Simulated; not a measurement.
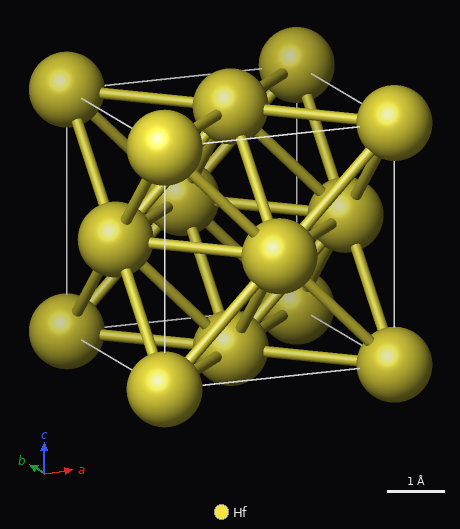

This is a symmetric starting cell of Hf. Style: ball-and-stick. Shown: the conventional cell (4 times the calculation's cell), slightly off an axis. Lengths and directions refer to the drawn axes.

Method: DFT PBEsol, scalar-relativistic, plane waves, PAW. Set-up: plane-wave cutoff 420 eV; k-point mesh 15 × 14 × 15; occupations gaussian; smearing width 0.1 eV; no spin polarisation.

The variant: The cell is strained by −4.7 % along [1 −1 1] and +1.3 % across it (volume −2.2 %), the atoms keeping their fractional coordinates. No relaxation follows. The starting cell wasn't computed here and needn't be at equilibrium, so the pressure needn't be due to the change alone.

What is the effect?

Answer. The pressure is 1.1 GPa (not all of it need come from the change, since the unchanged cell can be under pressure at this level too). The principal stresses (compression positive) are 6.8 GPa along [1 −1 1] and −1.8 GPa across it. All forces vanish by symmetry. Among the bonded contacts that change: Hf–Hf 3.140 → 3.056 to 3.180 Å. The space group (tolerance 0.01 Å) goes from Fm-3m (No. 225) to R-3m (No. 166).

Drawn alike, the variant:

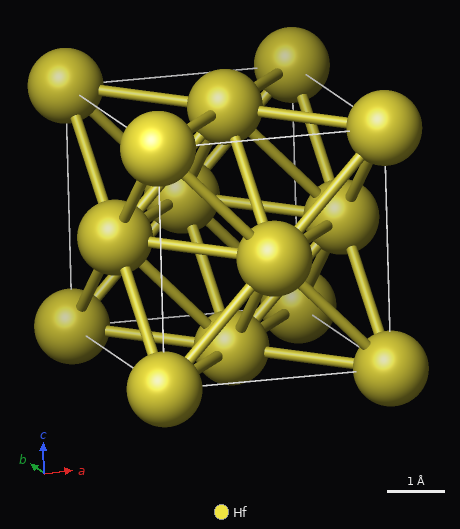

Cost: the PBEsol single point behind this took 35 s on one thread (processor not recorded). The command was `dft run input.yaml --threads 1 --pin off --max-ram 1331MiB --backend cpu --events-out ev --progress --plain --runs-dir out`. The program was a development build.
